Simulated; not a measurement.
**Geometry relaxation of W$_{14}$Se$_{27}$ (charge +1) (part 3 of 3)**

Continued. System: W$_{14}$Se$_{27}$ (defect cell, 41 atoms in the cell, total charge +1). Method: DFT PBE+D3(BJ), scalar-relativistic, plane waves, PAW, spin-polarised; cutoff 420 eV, 2×2×2 k-mesh, Gaussian smearing of 0.01 eV, collinear spins. The structure derives from a Materials Project entry. It belongs to a series of runs on one base structure; here: Se vacancy (site f), charge +1, atoms relaxed at the host's cell, started again with a moment of 3 μB.

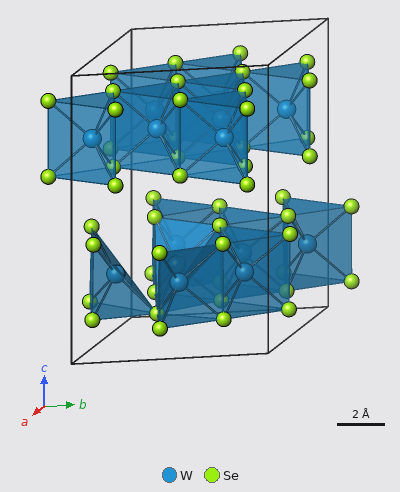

The geometry at step 2 of the log (polyhedral view of the cell of the calculation, seen slightly off an axis; polyhedra are completed across the faces of the cell).

File populations.tsv, continued:
```
11	W	1_5P	-	2.998171	2.998160
11	W	2_5D	-	2.513838	2.499087
12	W	0_5S	-	0.989574	0.989573
12	W	0_6S	-	0.302533	0.301951
12	W	1_5P	-	2.998171	2.998160
12	W	2_5D	-	2.513838	2.499087
13	W	0_5S	-	0.989569	0.989567
13	W	0_6S	-	0.302384	0.302096
13	W	1_5P	-	2.998176	2.998170
13	W	2_5D	-	2.512604	2.502575
14	Se	0_4S	-	0.916649	0.916618
14	Se	1_4P	-	2.124537	2.122162
14	Se	2_3D	-	4.999908	4.999908
15	Se	0_4S	-	0.916649	0.916618
15	Se	1_4P	-	2.124537	2.122162
15	Se	2_3D	-	4.999908	4.999908
16	Se	0_4S	-	0.916358	0.916302
16	Se	1_4P	-	2.124010	2.123047
16	Se	2_3D	-	4.999907	4.999907
17	Se	0_4S	-	0.916358	0.916302
17	Se	1_4P	-	2.124010	2.123047
17	Se	2_3D	-	4.999907	4.999907
18	Se	0_4S	-	0.916358	0.916302
18	Se	1_4P	-	2.124010	2.123047
18	Se	2_3D	-	4.999907	4.999907
19	Se	0_4S	-	0.916649	0.916618
19	Se	1_4P	-	2.124537	2.122162
19	Se	2_3D	-	4.999908	4.999908
20	Se	0_4S	-	0.914566	0.914543
20	Se	1_4P	-	2.119716	2.118333
20	Se	2_3D	-	4.999910	4.999910
21	Se	0_4S	-	0.914566	0.914543
21	Se	1_4P	-	2.119716	2.118333
21	Se	2_3D	-	4.999910	4.999910
22	Se	0_4S	-	0.915059	0.915050
22	Se	1_4P	-	2.120567	2.119554
22	Se	2_3D	-	4.999910	4.999910
23	Se	0_4S	-	0.915059	0.915050
23	Se	1_4P	-	2.120567	2.119554
23	Se	2_3D	-	4.999910	4.999910
24	Se	0_4S	-	0.914843	0.914805
24	Se	1_4P	-	2.121256	2.121025
24	Se	2_3D	-	4.999910	4.999910
25	Se	0_4S	-	0.914566	0.914543
25	Se	1_4P	-	2.119716	2.118333
25	Se	2_3D	-	4.999910	4.999910
26	Se	0_4S	-	0.915059	0.915050
26	Se	1_4P	-	2.120567	2.119554
26	Se	2_3D	-	4.999910	4.999910
27	Se	0_4S	-	0.913297	0.913283
27	Se	1_4P	-	2.111458	2.108209
27	Se	2_3D	-	4.999904	4.999904
28	Se	0_4S	-	0.916828	0.916794
28	Se	1_4P	-	2.111934	2.111904
28	Se	2_3D	-	4.999909	4.999909
29	Se	0_4S	-	0.916828	0.916794
29	Se	1_4P	-	2.111934	2.111904
29	Se	2_3D	-	4.999909	4.999909
30	Se	0_4S	-	0.916474	0.916453
30	Se	1_4P	-	2.107221	2.107344
30	Se	2_3D	-	4.999909	4.999909
31	Se	0_4S	-	0.916474	0.916453
31	Se	1_4P	-	2.107221	2.107344
31	Se	2_3D	-	4.999909	4.999909
32	Se	0_4S	-	0.916474	0.916453
32	Se	1_4P	-	2.107221	2.107344
32	Se	2_3D	-	4.999909	4.999909
33	Se	0_4S	-	0.916828	0.916794
33	Se	1_4P	-	2.111934	2.111904
33	Se	2_3D	-	4.999909	4.999909
34	Se	0_4S	-	0.915461	0.915442
34	Se	1_4P	-	2.116508	2.114881
34	Se	2_3D	-	4.999909	4.999909
35	Se	0_4S	-	0.915461	0.915442
35	Se	1_4P	-	2.116508	2.114881
35	Se	2_3D	-	4.999909	4.999909
36	Se	0_4S	-	0.914978	0.914940
36	Se	1_4P	-	2.118326	2.117014
36	Se	2_3D	-	4.999910	4.999910
37	Se	0_4S	-	0.914978	0.914940
37	Se	1_4P	-	2.118326	2.117014
37	Se	2_3D	-	4.999910	4.999910
38	Se	0_4S	-	0.915044	0.915017
38	Se	1_4P	-	2.119900	2.119733
38	Se	2_3D	-	4.999910	4.999910
39	Se	0_4S	-	0.915461	0.915442
39	Se	1_4P	-	2.116508	2.114881
39	Se	2_3D	-	4.999909	4.999909
40	Se	0_4S	-	0.914978	0.914940
40	Se	1_4P	-	2.118326	2.117014
40	Se	2_3D	-	4.999910	4.999910
```

Trajectory as extended XYZ (Å, eV, eV/Å), 2 frames, from step=1 to step=2:
```
41
Lattice="1.6395 -8.5192 0.0000 6.5581 5.6795 0.0000 0.0000 0.0000 12.7928" Properties=species:S:1:pos:R:3:forces:R:3 step=1 energy=-293104.33901
W     4.8208   -4.6674    3.1660    0.0078  -0.0056  -0.0003
W     3.2712   -2.0105    3.1660    0.0010   0.0096  -0.0003
W     1.6452    0.9658    3.2111   -0.0112   0.0091   0.0024
W     6.5386   -1.8978    3.2111   -0.0023  -0.0142   0.0024
W     4.9186    0.9466    3.2374    0.0000   0.0000   0.0129
W     1.7451   -4.6810    3.1660   -0.0088  -0.0039  -0.0003
W     6.5719    3.7718    3.2111    0.0135   0.0051   0.0024
W     3.2790   -3.7863    9.6030    0.0000   0.0000   0.0013
W     1.6382   -0.9476    9.5953   -0.0047   0.0048   0.0068
W     1.6411   -6.6267    9.5953   -0.0018  -0.0065   0.0068
W     4.9175   -0.9512    9.5955    0.0011  -0.0144   0.0066
W     3.2756    1.8964    9.5955   -0.0130   0.0062   0.0066
W     6.5626    1.8945    9.5955    0.0119   0.0082   0.0066
W     6.5579   -3.7846    9.5953    0.0065   0.0017   0.0068
Se    1.6754   -0.9983    4.8707   -0.0078  -0.0092  -0.0030
Se    1.6663   -6.5691    4.8707    0.0118  -0.0022  -0.0030
Se    4.8621   -1.0188    4.8813    0.0014   0.0069  -0.0018
Se    3.2447    1.9781    4.8813    0.0053  -0.0047  -0.0018
Se    6.6488    1.8804    4.8813   -0.0067  -0.0023  -0.0018
Se    6.4953   -3.7916    4.8707   -0.0040   0.0113  -0.0030
Se    4.9216   -4.7330   11.2802    0.0038  -0.0074  -0.0085
Se    3.2777   -1.8905   11.2802    0.0045   0.0070  -0.0085
Se    1.6395    0.9449   11.2797    0.0077   0.0028  -0.0077
Se    6.5595   -1.8923   11.2797   -0.0063   0.0052  -0.0077
Se    4.9186    0.9466   11.2743    0.0000   0.0000   0.0020
Se    1.6379   -4.7354   11.2802   -0.0083   0.0004  -0.0085
Se    6.5566    3.7871   11.2797   -0.0014  -0.0081  -0.0077
Se    3.2790   -3.7863    1.3967    0.0000   0.0000  -0.0006
Se    1.6599   -0.9501    1.5327    0.0013  -0.0083   0.0034
Se    1.6324   -6.6066    1.5327    0.0066   0.0053   0.0034
Se    4.8897   -0.9447    1.5430    0.0015   0.0054  -0.0034
Se    3.2951    1.9172    1.5430    0.0039  -0.0040  -0.0034
Se    6.5709    1.8672    1.5430   -0.0054  -0.0014  -0.0034
Se    6.5448   -3.8022    1.5327   -0.0079   0.0031   0.0034
Se    4.9153   -4.7290    7.9144    0.0011  -0.0063   0.0046
Se    3.2773   -1.8980    7.9144    0.0049   0.0041   0.0046
Se    1.6402    0.9454    7.9104    0.0040   0.0040  -0.0021
Se    6.5588   -1.8920    7.9104   -0.0054   0.0015  -0.0021
Se    4.9186    0.9466    7.9147    0.0000   0.0000  -0.0064
Se    1.6445   -4.7320    7.9144   -0.0060   0.0022   0.0046
Se    6.5567    3.7863    7.9104    0.0014  -0.0054  -0.0021
41
Lattice="1.6395 -8.5192 0.0000 6.5581 5.6795 0.0000 0.0000 0.0000 12.7928" Properties=species:S:1:pos:R:3:forces:R:3 step=2 energy=-293104.33901
W     4.8208   -4.6674    3.1660    0.0079  -0.0057  -0.0003
W     3.2712   -2.0105    3.1660    0.0010   0.0096  -0.0003
W     1.6452    0.9658    3.2111   -0.0112   0.0091   0.0024
W     6.5386   -1.8978    3.2111   -0.0022  -0.0142   0.0024
W     4.9186    0.9466    3.2374    0.0000   0.0000   0.0129
W     1.7451   -4.6810    3.1660   -0.0088  -0.0040  -0.0003
W     6.5719    3.7718    3.2111    0.0134   0.0052   0.0024
W     3.2790   -3.7863    9.6030    0.0000   0.0000   0.0013
W     1.6382   -0.9476    9.5953   -0.0049   0.0048   0.0068
W     1.6411   -6.6267    9.5953   -0.0017  -0.0066   0.0068
W     4.9175   -0.9512    9.5955    0.0012  -0.0145   0.0066
W     3.2756    1.8964    9.5955   -0.0131   0.0062   0.0066
W     6.5626    1.8945    9.5955    0.0120   0.0083   0.0066
W     6.5579   -3.7846    9.5953    0.0066   0.0018   0.0068
Se    1.6754   -0.9983    4.8707   -0.0079  -0.0091  -0.0030
Se    1.6663   -6.5691    4.8707    0.0118  -0.0022  -0.0030
Se    4.8621   -1.0188    4.8813    0.0014   0.0070  -0.0018
Se    3.2447    1.9781    4.8813    0.0053  -0.0047  -0.0018
Se    6.6488    1.8804    4.8813   -0.0068  -0.0022  -0.0018
Se    6.4953   -3.7916    4.8707   -0.0040   0.0114  -0.0030
Se    4.9216   -4.7330   11.2802    0.0038  -0.0073  -0.0085
Se    3.2777   -1.8905   11.2802    0.0044   0.0070  -0.0085
Se    1.6395    0.9449   11.2797    0.0075   0.0028  -0.0077
Se    6.5595   -1.8923   11.2797   -0.0062   0.0052  -0.0077
Se    4.9186    0.9466   11.2743    0.0000   0.0000   0.0022
Se    1.6379   -4.7354   11.2802   -0.0082   0.0003  -0.0085
Se    6.5566    3.7871   11.2797   -0.0014  -0.0079  -0.0077
Se    3.2790   -3.7863    1.3967    0.0000   0.0000  -0.0008
Se    1.6599   -0.9501    1.5327    0.0012  -0.0083   0.0034
Se    1.6324   -6.6066    1.5327    0.0066   0.0052   0.0034
Se    4.8897   -0.9447    1.5430    0.0015   0.0054  -0.0033
Se    3.2951    1.9172    1.5430    0.0040  -0.0040  -0.0033
Se    6.5709    1.8672    1.5430   -0.0055  -0.0014  -0.0033
Se    6.5448   -3.8022    1.5327   -0.0078   0.0031   0.0034
Se    4.9153   -4.7290    7.9144    0.0011  -0.0062   0.0045
Se    3.2773   -1.8980    7.9144    0.0048   0.0041   0.0045
Se    1.6402    0.9454    7.9104    0.0039   0.0039  -0.0020
Se    6.5588   -1.8920    7.9104   -0.0053   0.0014  -0.0020
Se    4.9186    0.9466    7.9147    0.0000   0.0000  -0.0066
Se    1.6445   -4.7320    7.9144   -0.0060   0.0021   0.0045
Se    6.5567    3.7863    7.9104    0.0014  -0.0053  -0.0020
```

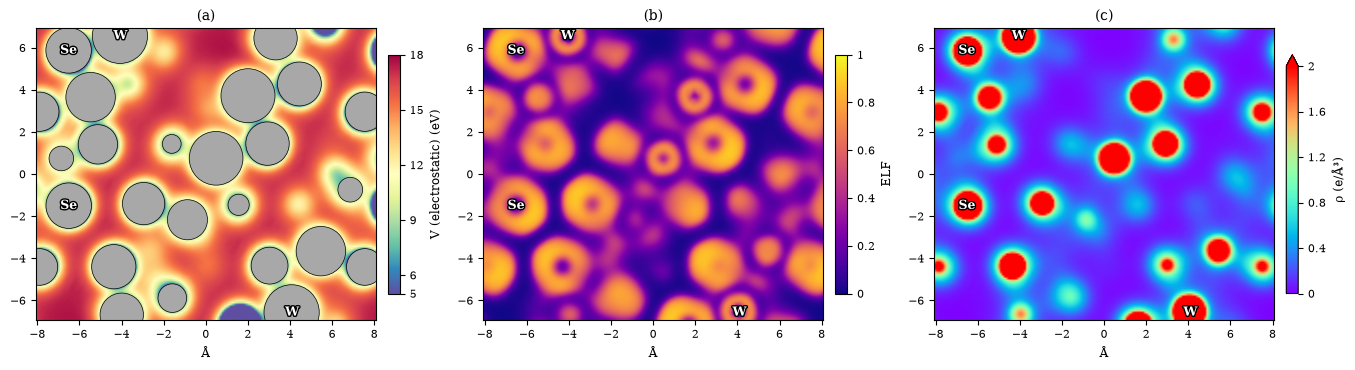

(a) electrostatic potential (local pseudopotential plus Hartree) felt by an electron; (b) electron localisation function; (c) valence electron density on the (111) plane of the calculation cell. Grey discs, where drawn, cover atomic cores. The section cuts through W and Se sites. W–Se (2.53 Å): ρ is about 0.55 e/Å³ halfway; the ELF is about 0.55 at the midpoint. W–Se (2.53 Å): ρ is about 0.55 e/Å³ halfway; the ELF is about 0.55 at the midpoint. Away from the nuclei the density in this plane falls to 0.01 e/Å³ at its lowest. The strong features right at W lie inside the PAW spheres (semicore, d or f shells) and say nothing about bonding. Outside the cores the potential energy rises away from the atoms and is highest about 2.3 Å from the nearest atoms; outside the discs it spans about 12 eV, and its zero is arbitrary. In a PAW calculation such maps are meaningful between the atoms, not at the nuclei.

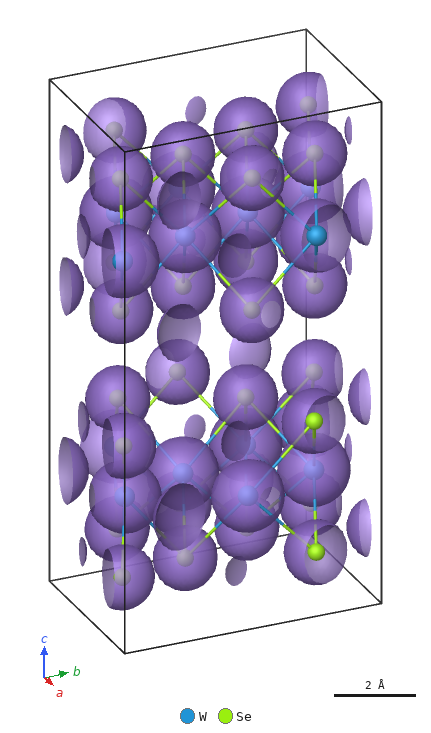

Isosurface of the valence charge density (pseudo) at 1 e/Å³ (purple), seen slightly off an axis. Sticks mark near contacts. The outline is the calculation cell. At this value the density breaks into separate islands; it holds about 70 % of the electrons treated as valence (semicore included). It is pinched off along the W–Se (2.51 Å) and W–Se (2.55 Å) contacts. On the grid the lowest density along these lines, outside the cores, is 0.56 e/Å³ (W–Se, 2.51 Å) and 0.54 e/Å³ (W–Se, 2.55 Å).

The run was set up as follows.

The input:
```yaml
crystal:
  lattice:
    - [1.639520277, -8.5191972597, 0.0]
    - [6.5580811083, 5.6794648397, 0.0]
    - [0.0, 0.0, 12.7928245273]
  atoms:
    - { symbol: W, position: [0.889657977, 0.5126783653, 0.2474839067], spin: 1.0 }
    - { symbol: W, position: [0.4873216347, 0.3769796116, 0.2474839067], spin: 1.0 }
    - { symbol: W, position: [0.0461814657, 0.2393231638, 0.2510102159] }
    - { symbol: W, position: [0.7606768362, 0.806858302, 0.2510102159] }
    - { symbol: W, position: [0.3333333333, 0.6666666667, 0.2530620695] }
    - { symbol: W, position: [0.6230203884, 0.110342023, 0.2474839067], spin: 1.0 }
    - { symbol: W, position: [0.193141698, 0.9538185343, 0.2510102159] }
    - { symbol: W, position: [0.6666666667, 0.3333333333, 0.7506565813] }
    - { symbol: W, position: [0.2380791944, 0.1902742789, 0.7500551709] }
    - { symbol: W, position: [0.8097257211, 0.0478049156, 0.7500551709] }
    - { symbol: W, position: [0.5241794549, 0.6187904638, 0.7500672862] }
    - { symbol: W, position: [0.0946110089, 0.4758205451, 0.7500672862] }
    - { symbol: W, position: [0.3812095362, 0.9053889911, 0.7500672862] }
    - { symbol: W, position: [0.9521950844, 0.7619208056, 0.7500551709] }
    - { symbol: Se, position: [0.2464280966, 0.1938704126, 0.380734868] }
    - { symbol: Se, position: [0.8061295874, 0.052557684, 0.380734868] }
    - { symbol: Se, position: [0.5261607556, 0.6098580909, 0.3815648063] }
    - { symbol: Se, position: [0.0836973353, 0.4738392444, 0.3815648063] }
    - { symbol: Se, position: [0.3901419091, 0.9163026647, 0.3815648063] }
    - { symbol: Se, position: [0.947442316, 0.7535719034, 0.380734868] }
    - { symbol: Se, position: [0.9050369615, 0.5241977483, 0.8817605006] }
    - { symbol: Se, position: [0.4758022517, 0.3808392133, 0.8817605006] }
    - { symbol: Se, position: [0.0477921284, 0.2380550703, 0.8817170815] }
    - { symbol: Se, position: [0.7619449297, 0.8097370581, 0.8817170815] }
    - { symbol: Se, position: [0.3333333333, 0.6666666667, 0.8812954419] }
    - { symbol: Se, position: [0.6191607867, 0.0949630385, 0.8817605006] }
    - { symbol: Se, position: [0.1902629419, 0.9522078716, 0.8817170815] }
    - { symbol: Se, position: [0.6666666667, 0.3333333333, 0.1091772257] }
    - { symbol: Se, position: [0.2402303861, 0.1930541227, 0.1198073438] }
    - { symbol: Se, position: [0.8069458773, 0.0471762634, 0.1198073438] }
    - { symbol: Se, position: [0.5211081745, 0.6153267616, 0.120613482] }
    - { symbol: Se, position: [0.0942185872, 0.4788918255, 0.120613482] }
    - { symbol: Se, position: [0.3846732384, 0.9057814128, 0.120613482] }
    - { symbol: Se, position: [0.9528237366, 0.7597696139, 0.1198073438] }
    - { symbol: Se, position: [0.9040835452, 0.5234745177, 0.6186577301] }
    - { symbol: Se, position: [0.4765254823, 0.3806090275, 0.6186577301] }
    - { symbol: Se, position: [0.0477959719, 0.2381534004, 0.6183437925] }
    - { symbol: Se, position: [0.7618465996, 0.8096425715, 0.6183437925] }
    - { symbol: Se, position: [0.3333333333, 0.6666666667, 0.6186843393] }
    - { symbol: Se, position: [0.6193909725, 0.0959164548, 0.6186577301] }
    - { symbol: Se, position: [0.1903574285, 0.9522040281, 0.6183437925] }
  host:
    lattice:
      - [3.2790405541, 0.0, 0.0]
      - [-1.639520277, 2.8397324199, 0.0]
      - [0.0, 0.0, 12.7928245273]
    atoms:
      - { symbol: W, position: [0.6666666667, 0.3333333333, 0.2500158825] }
      - { symbol: W, position: [0.3333333333, 0.6666666667, 0.7499841175] }
      - { symbol: Se, position: [0.3333333333, 0.6666666667, 0.3816757888] }
      - { symbol: Se, position: [0.6666666667, 0.3333333333, 0.8816435852] }
      - { symbol: Se, position: [0.3333333333, 0.6666666667, 0.1183564148] }
      - { symbol: Se, position: [0.6666666667, 0.3333333333, 0.6183242112] }
total_charge: 1
basis:
  ecutwfc: 420
  xc_grid: 2
kpoints:
  mp_grid: { grid: [2, 2, 2], shift: [0.0, 0.0, 0.0] }
hamiltonian:
  xc: pbe
  dispersion: d3bj
scf:
  occupations: { method: gaussian, width: 0.01 }
output:
  forces: true
  stress: false
  eigenvalues: true
  populations: true
  charged_corrections:
    defect_position: [0.66666667, 0.33333333, 0.38167579]
    epsilon: [[15.759, 0.0, 0.0], [0.0, 15.759, 0.0], [0.0, 0.0, 8.2223]]
  write_density: true
  write_potential: true
  elf: true
  volumetric_format: npy
magnetization:
  spin_polarized: true
relax:
  adjacent_minimum: "off"
  f_tol: 0.025
  max_steps: 45
```

Run as:
```bash
dft run input.yaml --threads 4 --pin off --max-ram 10240MiB --backend cpu --events-out ev --progress --plain --runs-dir out
```

Summary:

| quantity | value |
| --- | --- |
| outcome | converged |
| electrons treated | 627 |
| free energy | −293104.3390 eV |
| Fermi energy | 12.464 eV |
| gap on the k-point mesh | none (metallic) |
| net moment of the cell | 0.20 μB |
| integrated absolute moment | 0.22 μB |
| final volume | 833.85 Å³ |
| largest force (length of the vector) at the end | 0.016 eV/Å |
| hardware | 4 threads of Intel Xeon (Granite Rapids), 16 GiB of memory available, shared host |
| wall time | 1.8 min (CPU time 6.8 min) |
| peak memory | 5.7 GiB |

Notes:

The program warns: starting moments were lost or changed. The cell is charged and computed with a neutralising background, so its energy and pressure depend on the cell and aren't those of a real crystal. Spin–orbit coupling is left out, which matters for W.
